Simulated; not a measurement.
This input was run:

```
crystal:
  lattice:
    - [3.3593852038, 0.0, 0.0]
    - [-1.6796926019, 2.9093129276, 0.0]
    - [0.0, 0.0, 5.5048224492]
  atoms:
    - { symbol: In, position: [0.0, 0.0, 0.9976331352] }
    - { symbol: Ga, position: [0.6666666667, 0.3333333333, 0.495479214] }
    - { symbol: "N", position: [0.6666666667, 0.3333333333, 0.1462007804] }
    - { symbol: "N", position: [0.0, 0.0, 0.6022858705] }
kpoints:
  mp_grid: { grid: [12, 12, 6] }
  band_path:
    path:
      - [0.0, 0.0, 0.0]
      - [0.5, 0.0, 0.0]
      - [0.3333333333, 0.3333333333, 0.0]
      - [0.0, 0.0, 0.5]
      - [0.5, 0.0, 0.5]
      - [0.3333333333, 0.3333333333, 0.5]
    npoints: 1
hamiltonian:
  xc: r2scan
scf:
  occupations: { method: fixed }
  n_extra_bands: 5
output:
  forces: true
  stress: true
  eigenvalues: true
  write_density: true
  write_potential: true
  elf: true
  volumetric_format: npy
```

Launched with:
```bash
dft run input.yaml --threads 4 --pin off --max-ram 4608MiB --backend cpu --events-out ev --progress --plain --runs-dir out
```

What will the density of states look like?

There is a gap; over the k points computed it is 0.67 eV (direct among those points). Within the window shown, the tallest peak of the filled states lies 1.3 eV under the valence-band top, at about 3.7 states per eV and cell.

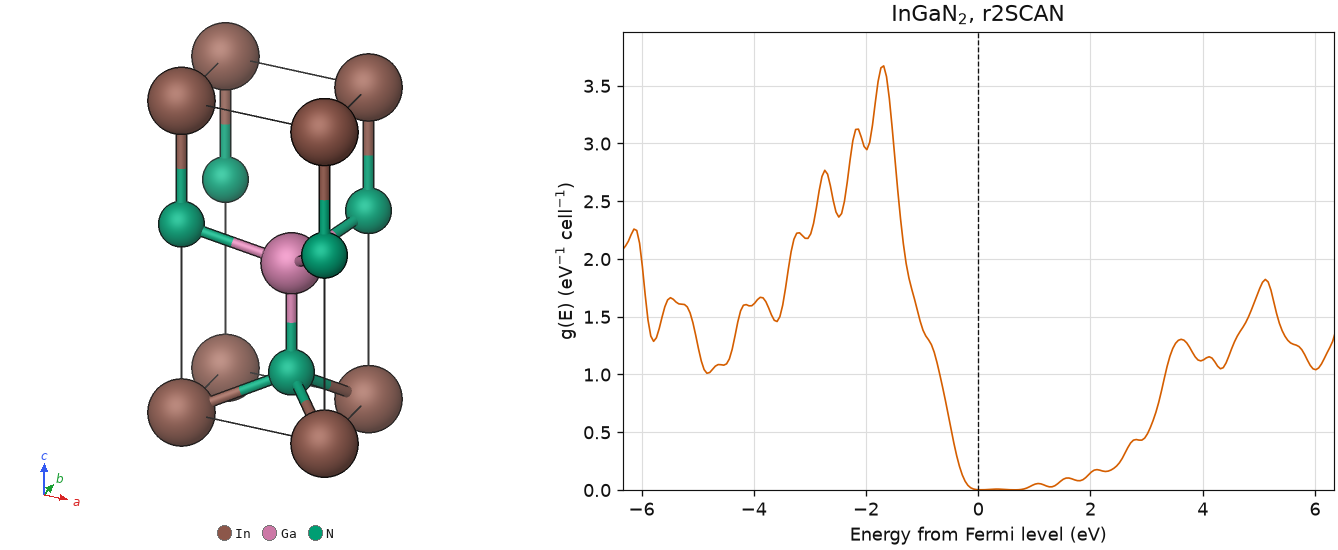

Density of states, beside the structure. Energies are counted from the Fermi level, put mid-gap where there is a gap. The curve is built from the levels of the k mesh with Gaussians 0.3 eV wide, which also blur the band edges.

The r2SCAN single point behind this (4 atoms in its input) needed 12 s of wall time on 4 threads of Arm Neoverse V1. The host was shared, so the time is rough. The program was a development build.
